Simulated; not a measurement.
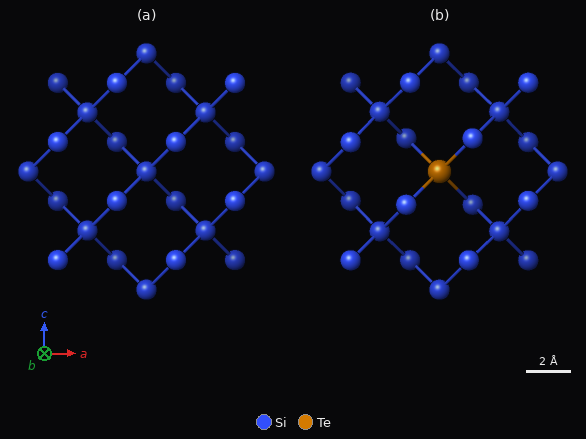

Left: perfect Si. Right: the same region with one point defect, after relaxing the atoms in a supercell of 32 sites. A ball-and-stick model of the atoms within 6.0 Å of one point, in a slice 3.4 Å thick across the line of sight, seen along the b axis.

These are results of DFT PBEsol, scalar-relativistic, plane waves, PAW, not measurements. Settings: plane-wave cutoff 420 eV; k-point mesh 3 × 3 × 3; occupations gaussian; smearing width 0.02 eV; no spin polarisation. The cell is small and the k-mesh coarse, so the numbers are rough. The axes drawn are those of the host's conventional cell.

**What kind of defect was made?**

A silicon atom is replaced by tellurium.

The charge state of the cell is 0.

**How does the lattice respond?**

In the host the Si atom has 4 Si at 2.35 Å; the Te atom ends with 4 Si at 2.64 to 2.65 Å. Of the host's atoms, a silicon atom moves furthest from its site, by 0.30 Å.

Wall times with 32 atoms in the input, where recorded: PBEsol single point, 25 s; PBEsol relaxation, 4.9 min. They ran on 4 threads of Intel Xeon at 2.1 GHz (Emerald Rapids). The times give a sense of scale, and aren't a controlled comparison. The machines were shared, and the program was a development build.
